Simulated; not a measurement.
# Run report: MoSe2, single-point calculation (part 1 of 2)

MoSe2 (slab, 6 atoms in the cell), computed with DFT, PBE, dispersion d3bj, plane waves, PAW, spin-polarised.

The structure derives from an entry of the Crystallography Open Database. Some settings of this run were made unusual or wrong on purpose.

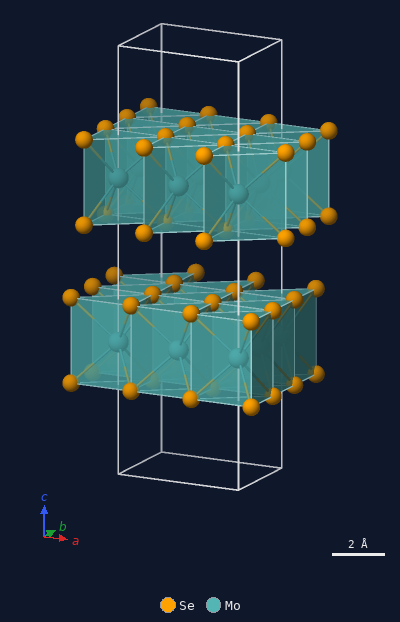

*The structure as given in the input (polyhedral view of the 2 × 2 repeat of the cell, with the vacuum cut short, seen slightly off an axis; polyhedra are completed across the faces of the cell). An atom can appear more than once, as a periodic image.*

## Input
```yaml
crystal:
  lattice:
    - [3.2822146958, 0.0, 0.0]
    - [-1.6411073479, 2.8424813072, 0.0]
    - [0.0, 0.0, 46.000609035]
  atoms:
    - { symbol: Se, position: [0.3333333333, 0.6666666667, 0.3937209214] }
    - { symbol: Mo, position: [0.0, 0.0, 0.4301382453] }
    - { symbol: Se, position: [0.3333333333, 0.6666666667, 0.4664659809] }
    - { symbol: Se, position: [0.6666666667, 0.3333333333, 0.5335340365] }
    - { symbol: Mo, position: [0.0, 0.0, 0.5698616941] }
    - { symbol: Se, position: [0.6666666667, 0.3333333333, 0.6062791217] }
  periodic: [true, true, false]
basis:
  ecutwfc: 420
kpoints:
  mp_grid: { grid: [12, 12, 1] }
hamiltonian:
  xc: pbe
  dispersion: d3bj
scf:
  occupations: { method: gaussian, width: 0.02 }
  max_iter: 80
output:
  forces: true
  eigenvalues: true
  stress: true
magnetization:
  spin_polarized: true
  initial_magnetization: 40
```

Command:
```bash
dft run input.yaml --threads 4 --pin off --max-ram 10240MiB --backend cpu --events-out ev --progress --plain --runs-dir out
```

## The program's output
```
Warning: the atoms were moved onto the symmetric positions of the space group found under crystal.symmetry.tolerance 1.0e-5 (fractional; no operation is sought that the atoms, as they stand in a round, miss by more than twice it, and no atom is moved by as much as it), and the run uses the moved positions. Before a round's move an operation carried an atom to 2.79e-6 Å from where it should land, the largest such distance. Atom 1 (counting from 0) moved farthest, by 1.39e-6 Å; the longest move in fractions of the cell, of whichever atom, is 3.0e-3 of the tolerance, in 1 round. To run the atoms as typed, lower crystal.symmetry.tolerance until the operations that they miss are no longer found, or set crystal.symmetry.detect: false (a key that needs symmetry detection or time reversal refuses this as the deck is read). The positions used, in the order of the run's atom list: position: [0.3333333333333333, 0.6666666666666666, 0.39372089985]; position: [0.0, 0.0, 0.4301382756]; position: [0.3333333333333333, 0.6666666666666666, 0.4664659722]; position: [0.6666666666666666, 0.3333333333333333, 0.5335340277999999]; position: [0.0, 0.0, 0.5698617243999999]; position: [0.6666666666666666, 0.3333333333333333, 0.60627910015]; The lattice was moved too: crystal.lattice keeps the space group found at crystal.symmetry.tolerance 1.0e-5 only nearly: the operation that it misses by the most changes a squared length by the fraction 2.28e-11. The run uses the lattice that is a stretch of the typed one, with no rotation, onto the one that keeps every operation to a double's rounding (on a very oblique basis the stretch itself rounds by more); the deck's lattice vector that moved farthest moved by 2.16e-11 Å. To run the lattice as typed, set crystal.symmetry.detect: false, as for the atoms. crystal.lattice made exact, in Å and degrees: [[3.2822146957783995, 0.0, 0.0], [-1.6411073478891998, 2.8424813072187067, 0.0], [0.0, 0.0, 46.000609035]]. Pasted over the deck's crystal.lattice, beside positions in fractional coordinates, it runs the same cell (given as lengths and angles, that cell in the form's own orientation, a rigid turn of the misfit's size from the one run here, for which a checkpoint.post_process_only pass over this run's state can be refused: where this run relaxes nothing, give such a pass this deck's own crystal.lattice, as typed; behind a relaxation, as crystal.lattice, the state's own cell, identity.cell in its checkpoint.json), and a matrix so pasted ends this notice, except on a very skew basis of the lattice, where the rounding of the pasted numbers themselves can read as a misfit: the cell is then moved again, and that move is told again. The lattice as run is in this notice's lattice.as_run_ang field (Run.prep()["deck_notices"] in Python, the deck_notice line of an events file, deck_notices of dft run --dry-run=json, or deck_notices in record.json in the deck's checkpoint.write directory).
Warning: where an SCF of this run starts from atoms to list the orders of its open shells, Se (sites 0, 2, 3, 5, from 0) starts with 2.00 μB on its 4p shell, in the place of the 6.67 μB that the deck gives it: its open shells can hold no more by Hund's first rule. To start from spheres of the given moment, type scf.initial_density.shell_occupations: []
Warning: where an SCF of this run starts from atoms to list the orders of its open shells, Mo (sites 1, 4, from 0) starts with 5.00 μB on its 4d shell and 1.00 μB on its 5s shell, in the place of the 6.67 μB that the deck gives it: its open shells can hold no more by Hund's first rule. To start from spheres of the given moment, type scf.initial_density.shell_occupations: []
Engine: dft, x86_64-unknown-linux-gnu
Pseudopotentials: kind: paw
Pseudopotential: Se, paw, valence charge 16, recommended cutoff 420 eV (normal), Se.paw
Pseudopotential: Mo, paw, valence charge 14, recommended cutoff 420 eV (normal), Mo.paw
Functional definition: PBE
  parameter kappa = 0.804
  parameter beta = 0.06672455060314922
  exchange = pbe_x(kappa = kappa, mu = beta*pi^2/3)
  correlation = pbe_c(beta = beta)
Crystal: 6 atoms, lattice volume = 429.169 Å³
Basis set: ecut = 420 eV, 8553 PW (Γ), exchange–correlation on 48×48×640 points (8 copies of the dense FFT grid, shifted against one another)
Bands: 80, of which v1, the nominal top of the filled ones, is band 46 counted from 1 (45 counted from 0)
Symmetry: 12 space group operations
Space group: P-3m1 (ITA 164), of the structure as read, at distance tolerance 7.5e-5 Å
Magnetic group: BNS 164.85 (UNI 1315), of the structure as read, at distance tolerance 7.5e-5 Å
k-points: 19 of 144
Non-local potential: Se, projectors of the file, l = 0: 2, l = 1: 2, l = 2: 3, l = 3: 1
Non-local potential: Mo, projectors of the file, l = 0: 3, l = 1: 2, l = 2: 2, l = 3: 1
PAW form: soft (Blöchl's): semilocal exchange-correlation on the pseudo side does not see the compensation charge
PAW one-centre angular grid: Se, 590 points (default); XC on 64 Gauss nodes
PAW one-centre angular grid: Mo, 590 points (default); XC on 64 Gauss nodes
Initial density: superposition of atomic densities (neutral atoms: chi_scale 0, normalization atom)
Starting moments: Σ|m| = 40 μB on 6 of 6 sites
Initial wavefunctions: pseudopotential atomic-orbital guess
Functional: x = pbe(κ = 0.804, μ = 0.2195149727645171), c = pbe(β = 0.06672455060314922)
SCF iter   1: F=—  HF=-31542.285236 eV  |F-HF|=—  |Δ(HF+E_count)|=         —  Δρ=7.42e-2 (↑3.39e-2 ↓7.42e-2)  dr2=3.63e2  dr2_m=1.02e1  M=40.000 μB ∫|m|=40.607 μB  β_m=0.30  ethr=3.10e-3  ⟨swp⟩=16.8  Hψ=22726  notcnv=0  defer=35
Mixer restart at iter 1: flushing history
preconditioner: auto → LDOS  [metal: Δε(μ)=0.007 eV  Ē_g=n/a eV  σ=0.020 eV  W_gap=0.18  n_scr=30 (ndim 8)  ℏωp=10.5 eV  f_vac=0.707  D(μ)=18.72/eV (n_scr^D=190)]
spin=Collinear: LDOS preconditioning applied to the charge; magnetization (m = ρ↑ − ρ↓) channel mixes plain (no charge-response kernel on spin).
SCF iter   2: F=—  HF=-31789.973108 eV  |F-HF|=—  |Δ(HF+E_count)|=         —  Δρ=8.10e-2 (↑8.10e-2 ↓7.68e-2)  dr2=5.39e0  dr2_m=2.37e1  M=0.233 μB ∫|m|=1.004 μB  β_m=0.30  ethr=3.10e-3  ⟨swp⟩=4.4  Hψ=6651  notcnv=0  defer=356
Mixer restart at iter 2: flushing history
preconditioner: auto → Resta (q_TF=auto, 2.111 Å⁻¹)  ε∞=1.6  [insulator: Δε(μ)=0.044 eV  Ē_g=13.858 eV  σ=0.020 eV  W_gap=0.86  n_scr=30 (ndim 8)  ℏωp=10.8 eV  f_vac=0.706  D(μ)=1.31/eV (n_scr^D=10)  ε∞_Penn≈1.6  vacuum switching on, ρ_ref=1.4e-2 e/Å³]
spin=Collinear: Resta preconditioning applied to the charge; magnetization (m = ρ↑ − ρ↓) channel mixes plain (no charge-response kernel on spin).
SCF iter   3: F=—  HF=-31791.450281 eV  |F-HF|=—  |Δ(HF+E_count)|=    1.48e0  Δρ=5.67e-2 (↑5.67e-2 ↓5.47e-2)  dr2=1.72e0  dr2_m=1.19e1  M=0.010 μB ∫|m|=0.752 μB  β_m=0.62  ethr=3.10e-3  ⟨swp⟩=3.3  Hψ=5127  notcnv=0  defer=395
SCF iter   4: F=—  HF=-31795.023249 eV  |F-HF|=—  |Δ(HF+E_count)|=    3.57e0  Δρ=4.09e-3 (↑4.09e-3 ↓3.93e-3)  dr2=3.33e0  dr2_m=1.54e-2  M=0.000 μB ∫|m|=0.130 μB  β_m=0.52  ethr=1.87e-3  ⟨swp⟩=4.3  Hψ=7376  notcnv=0  defer=444
SCF iter   5: F=—  HF=-31794.835494 eV  |F-HF|=—  |Δ(HF+E_count)|=   1.88e-1  Δρ=2.44e-3 (↑2.44e-3 ↓2.08e-3)  dr2=6.72e-1  dr2_m=7.55e-3  M=0.000 μB ∫|m|=0.111 μB  β_m=0.45  ethr=1.87e-3  ⟨swp⟩=4.0  Hψ=5575  notcnv=0  defer=459
SCF iter   6: F=—  HF=-31794.794887 eV  |F-HF|=—  |Δ(HF+E_count)|=   4.06e-2  Δρ=1.18e-3 (↑1.18e-3 ↓9.48e-4)  dr2=4.34e-2  dr2_m=2.63e-3  M=0.000 μB ∫|m|=0.078 μB  β_m=0.72  ethr=7.31e-4  ⟨swp⟩=3.1  Hψ=4763  notcnv=0  defer=458
SCF iter   7: F=—  HF=-31794.802811 eV  |F-HF|=—  |Δ(HF+E_count)|=   7.92e-3  Δρ=4.44e-4 (↑4.44e-4 ↓4.06e-4)  dr2=7.20e-3  dr2_m=2.44e-4  M=0.000 μB ∫|m|=0.024 μB  β_m=0.61  ethr=4.71e-5  ⟨swp⟩=4.6  Hψ=6222  notcnv=0  defer=458
SCF iter   8: F=—  HF=-31794.802591 eV  |F-HF|=—  |Δ(HF+E_count)|=   2.20e-4  Δρ=1.53e-4 (↑9.18e-5 ↓1.53e-4)  dr2=1.34e-4  dr2_m=3.82e-5  M=0.000 μB ∫|m|=0.006 μB  β_m=0.58  ethr=7.83e-6  ⟨swp⟩=4.4  Hψ=6091  notcnv=0  defer=463
SCF iter   9: F=—  HF=-31794.802560 eV  |F-HF|=—  |Δ(HF+E_count)|=   3.16e-5  Δρ=7.31e-5 (↑5.08e-5 ↓7.31e-5)  dr2=1.99e-5  dr2_m=1.06e-5  M=0.000 μB ∫|m|=0.004 μB  β_m=0.77  ethr=1.46e-7  ⟨swp⟩=3.9  Hψ=7085  notcnv=0  defer=461
SCF iter  10: F=—  HF=-31794.802505 eV  |F-HF|=—  |Δ(HF+E_count)|=   5.41e-5  Δρ=1.54e-5 (↑1.54e-5 ↓1.47e-5)  dr2=1.42e-6  dr2_m=7.23e-7  M=0.000 μB ∫|m|=0.001 μB  β_m=0.74  ethr=2.16e-8  ⟨swp⟩=3.1  Hψ=6467  notcnv=0  defer=464
SCF iter  11: F=—  HF=-31794.802506 eV  |F-HF|=—  |Δ(HF+E_count)|=   7.97e-7  Δρ=4.29e-6 (↑3.76e-6 ↓4.29e-6)  dr2=6.95e-8  dr2_m=4.94e-8  M=0.000 μB ∫|m|=0.000 μB  β_m=0.77  ethr=1.55e-9  ⟨swp⟩=3.6  Hψ=6149  notcnv=0  defer=464
SCF iter  12: F=—  HF=-31794.802506 eV  |F-HF|=—  |Δ(HF+E_count)|=   1.14e-7  Δρ=1.32e-6 (↑9.16e-7 ↓1.32e-6)  dr2=1.25e-8  dr2_m=2.31e-9  M=0.000 μB ∫|m|=0.000 μB  β_m=0.74  ethr=7.55e-11  ⟨swp⟩=3.8  Hψ=6215  notcnv=0  defer=464
SCF iter  13: F=—  HF=-31794.802506 eV  |F-HF|=—  |Δ(HF+E_count)|=   5.95e-9  Δρ=3.14e-7 (↑3.14e-7 ↓2.42e-7)  dr2=2.75e-9  dr2_m=1.79e-10  M=0.000 μB ∫|m|=0.000 μB  β_m=0.71  ethr=1.36e-11  ⟨swp⟩=3.3  Hψ=6201  notcnv=0  defer=464
iter 14 met the thresholds in force, and the SCF goes on: an eigenvalue changes by 16.21 meV, over its tolerance of 0.50 meV (output.eigenvalues, Limitations)
SCF iter  14: F=-31794.802506 eV  HF=-31794.802506 eV  |F-HF|=1.50e-9  |Δ(HF+E_count)|=   3.02e-9  Δρ=1.58e-7 (↑1.58e-7 ↓1.35e-7)  dr2=1.61e-9  dr2_m=3.46e-11  M=0.000 μB ∫|m|=0.000 μB  β_m=0.72  ethr=2.99e-12  ⟨swp⟩=17.3  Hψ=20170  notcnv=0
iter 15 met the thresholds in force, and the SCF goes on: an eigenvalue changes by 10.89 meV, over its tolerance of 0.50 meV (output.eigenvalues, Limitations)
SCF iter  15: F=-31794.802506 eV  HF=-31794.802506 eV  |F-HF|=3.53e-10  |Δ(HF+E_count)|=   1.95e-9  Δρ=5.72e-8 (↑5.03e-8 ↓5.72e-8)  dr2=3.12e-10  dr2_m=5.83e-12  M=0.000 μB ∫|m|=0.000 μB  β_m=1.00  ethr=1.75e-12  ⟨swp⟩=6.5  Hψ=10575  notcnv=0
Mixer restart at iter 15: flushing history
iter 16 met the thresholds in force, and the SCF goes on: an eigenvalue changes by 1.05 meV, over its tolerance of 0.50 meV (output.eigenvalues, Limitations)
SCF iter  16: F=-31794.802506 eV  HF=-31794.802506 eV  |F-HF|=1.28e-8  |Δ(HF+E_count)|=   1.45e-9  Δρ=2.20e-7 (↑2.20e-7 ↓2.19e-7)  dr2=1.28e-8  dr2_m=2.61e-13  M=0.000 μB ∫|m|=0.000 μB  β_m=1.00  ethr=1.00e-12  ⟨swp⟩=6.1  Hψ=10575  notcnv=0  κ⁻¹=1.0e0(r=1)
SCF iter  17: F=-31794.802506 eV  HF=-31794.802506 eV  |F-HF|=2.40e-10  |Δ(HF+E_count)|=  8.77e-10  Δρ=3.99e-8 (↑3.99e-8 ↓3.79e-8)  dr2=1.57e-10  dr2_m=2.52e-13  M=0.000 μB ∫|m|=0.000 μB  ethr=1.00e-12  ⟨swp⟩=1.7  Hψ=7756  notcnv=0
SCF 1 converged in 17 iterations: F = -31794.802506 eV  dr2 = 1.57e-10
  greatest PAW one-centre occupation: 1.000 electrons in one spin orbital (limit 2), on the Se atom at site 3 (counted from 0), in its partial waves of l = 2
```

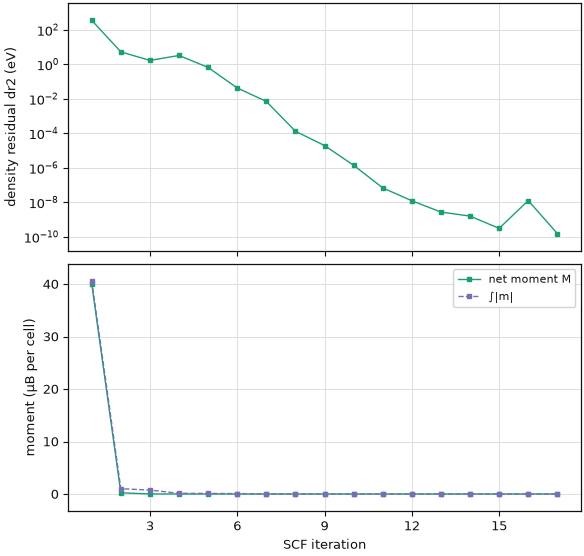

*Convergence of the self-consistent field: density residual dr2 and magnetic moment against the SCF iteration.*

The residual comes down, with one marked jump up, by a factor of about 40, at step 16. The net moment goes from 40.0 to 0.0 μB per cell, and ∫|m| falls to zero.

Time and hardware: the run behind this (6 atoms in its input) needed 39 s on 4 threads of Intel Xeon Platinum 8488C (Sapphire Rapids), with a peak memory of 1.7 GiB. The host was shared, and the program was a development build.
